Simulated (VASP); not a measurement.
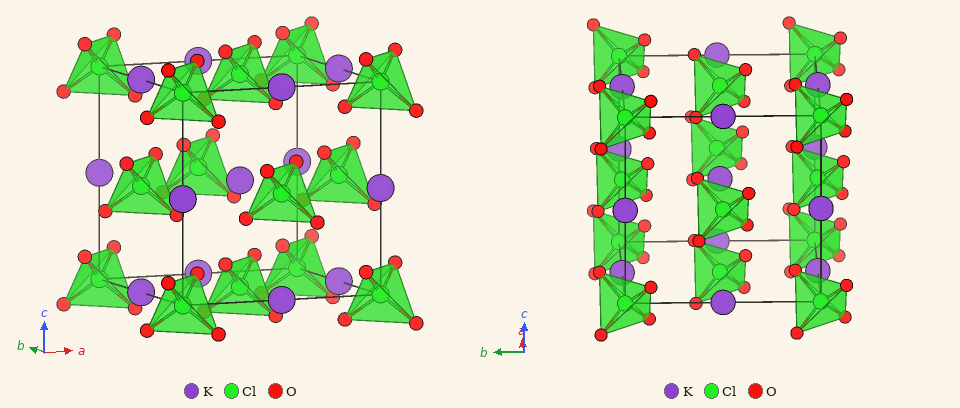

Polyhedra are drawn about Cl (bonds: Cl–O below 1.8 Å); other atoms are plain spheres. Two views of the same piece.

KClO4 (space group F-43m, No. 216). Coordinates: an entry of the Crystallography Open Database, as set up for an electronic-structure calculation.

Sharing among the drawn polyhedra:

```csv
site,polyhedron,corner-sharing neighbours,edge-sharing,face-sharing,bond (Å)
Cl,ClO4 tetrahedron,0,0,0,1.64
```

The tetrahedra are isolated from each other. Their corner atoms also have K as close neighbours (those links are not drawn).

The PBE single point behind this (6 atoms in its input) needed 66 s of wall time on one MPI rank of Intel Xeon Platinum 8488C (Sapphire Rapids). The host was shared with other jobs, which can slow a run.
